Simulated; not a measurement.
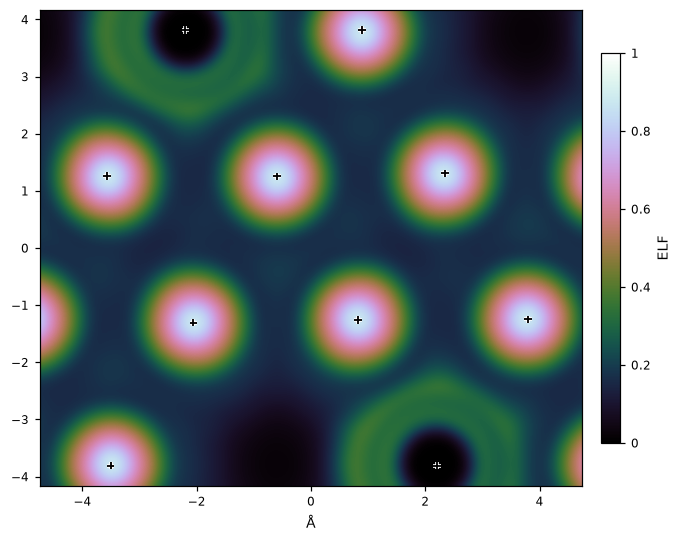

The electron localisation function on a plane through atoms (crosses mark nuclei in the plane).

Theory: DFT PBE, scalar-relativistic, plane waves, PAW.

Candidates:
A. Ag$_{25}$Sn (cell with a defect), a = 8.80 Å, b = 8.80 Å, c = 8.80 Å, α = 60.00°, β = 60.00°, γ = 60.00°. Computed without spin polarisation.
B. Rh, a = 3.83 Å, b = 3.83 Å, c = 3.83 Å, α = 90.00°, β = 90.00°, γ = 90.00°. Space group Fm-3m; computed without spin polarisation.
C. CsFe$_{2}$As$_{2}$ (slab), a = 3.77 Å, b = 3.77 Å, c = 28.03 Å, α = 90.00°, β = 90.00°, γ = 90.00°. Not relaxed (largest force component 0.5 eV/Å); spin-polarised.

Question: Which system is this?

Answer: Candidate A: Ag$_{25}$Sn on the (001) plane of the calculation cell, which holds Sn and Ag. Ag–Ag (2.89 Å): the ELF is about 0.15 at the midpoint (no shared electron pair shows on this line). Ag–Sn (2.89 Å): the ELF is about 0.30 at the midpoint: no shared electron pair shows on this line.

Cost: 3 timed runs behind this needed 7.4 s to 2.6 min of wall time each, on 1 to 4 threads of various Arm Neoverse and Intel Xeon processors. The hosts were shared, and the program was a development build.
